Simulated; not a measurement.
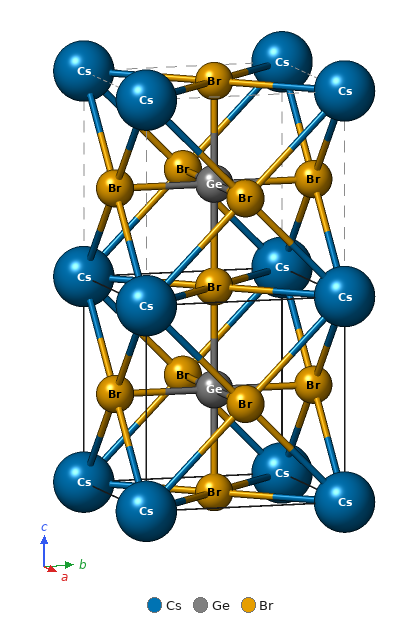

Ball-and-stick drawing of the structure, looking slightly off an axis. A 1×1×2 array of cells is drawn; the conventional unit cell has the solid edges.

- The stoichiometry is CsGeBr₃.
- It belongs to space group Pm-3m (No. 221) and has a primitive cubic lattice.
- Its structure type: cubic perovskite.
- With Z = 1, the cell contains 1 Cs, 1 Ge, 3 Br.
- The Cs atoms are each bonded to twelve Br in a cuboctahedral arrangement. The Ge atoms are each bonded to six Br in an octahedral arrangement. The coordination shell of Br holds four Cs and two Ge in a distorted octahedral arrangement.
- The bonds build a three-dimensional framework.

Source of the structure: a structure listed in the Materials Project. The cell was then strained or its atoms displaced on purpose. It was run through an electronic-structure code as a DFT input.

The PBE single point behind this (5 atoms in its input) took 4.8 s of wall time on one thread of Intel Xeon Platinum 8488C (Sapphire Rapids). The host was shared with other jobs. The program was a development build.
